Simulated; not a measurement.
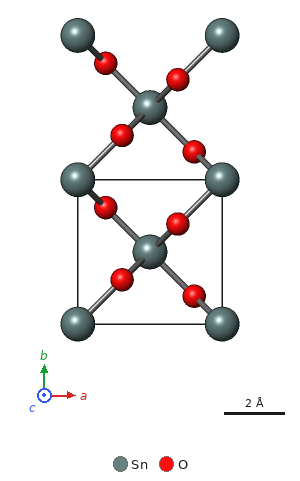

A scan of a crystal of SnO2 (Pnnm): the cell is strained along x and oppositely along y, with the atoms kept at their fractional coordinates. x, y and z are the Cartesian axes of the input. The picture shows the reference cell. The picture is a ball-and-stick view of the cell of the calculation, repeated 1 × 2 × 2 with one cell outlined, seen along the c axis.

Method: DFT PBE, scalar-relativistic, plane waves, PAW. Set-up: plane-wave cutoff 420 eV; k-point mesh 6 × 6 × 8; occupations gaussian; smearing width 0.05 eV; no spin polarisation. Energies (free energies at the smearing named) are counted from the relaxed crystal.

Input file:
```yaml
crystal:
  lattice:
    - [4.8265176357, 0.0, 0.0]
    - [0.0, 4.8283676035, 0.0]
    - [0.0, 0.0, 3.2381666599]
  atoms:
    - { symbol: Sn, position: [0.5, 0.5, 0.5] }
    - { symbol: Sn, position: [0.0, 0.0, 0.0] }
    - { symbol: O, position: [0.3064962475, 0.3066616298, 0.0] }
    - { symbol: O, position: [0.8064962475, 0.1933383702, 0.5] }
    - { symbol: O, position: [0.1935037525, 0.8066616298, 0.5] }
    - { symbol: O, position: [0.6935037525, 0.6933383702, 0.0] }
basis:
  ecutwfc: 420
kpoints:
  mp_grid: { grid: [6, 6, 8] }
hamiltonian:
  xc: pbe
scf:
  occupations: { method: gaussian, width: 0.05 }
output:
  forces: true
  stress: true
  eigenvalues: true
  write_density: true
  write_potential: true
  elf: true
  volumetric_format: npy
```

Launched with:
```bash
dft run input.yaml --threads 1 --pin off --max-ram 2560MiB --backend cpu --events-out ev --progress --plain --runs-dir out
```

> What energies does the calculation give (the strain: −0.0600, −0.0450, −0.0300, −0.0150, 0.0000, 0.0150, 0.0300, 0.0450, 0.0525, 0.0600)?

| strain | E − E(ref) (meV/atom) |
| --- | --- |
| −0.0600 | 23.0 |
| −0.0450 | 12.9 |
| −0.0300 | 5.8 |
| −0.0150 | 1.4 |
| 0.0000 | 0.0 |
| 0.0150 | 1.4 |
| 0.0300 | 5.6 |
| 0.0450 | 12.7 |
| 0.0525 | 17.4 |
| 0.0600 | 22.8 |

Of the computed points the lowest is at the strain 0.00, 0.0 meV/atom. At the ends of the scan the energy is 23.0 meV/atom (−0.06) and 22.8 meV/atom (0.06). The curvature at zero strain, (1/V) d²E/dε², is about 160 GPa; it is C₁₁ + C₂₂ − 2C₁₂ with clamped ions. The distortion keeps the space group Pnnm. At the strain −0.06 the cell of the drawing goes a 4.827 → 4.537 Å, b 4.828 → 5.118 Å.

The computed profile:

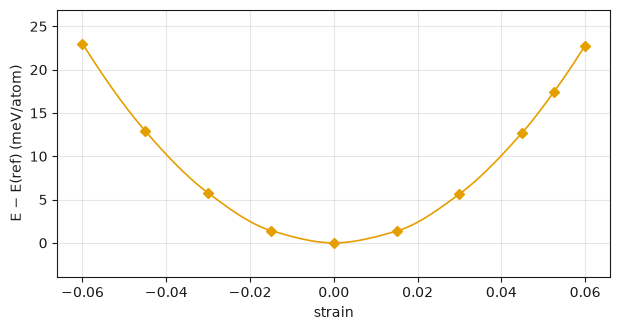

Time and hardware: 10 of the runs behind this (PBE single point; inputs of 6 atoms) needed 9.8 to 14 s of wall time each (median 10 s), on one thread of Arm Neoverse V2. The hosts were shared with other jobs. The program was a development build.
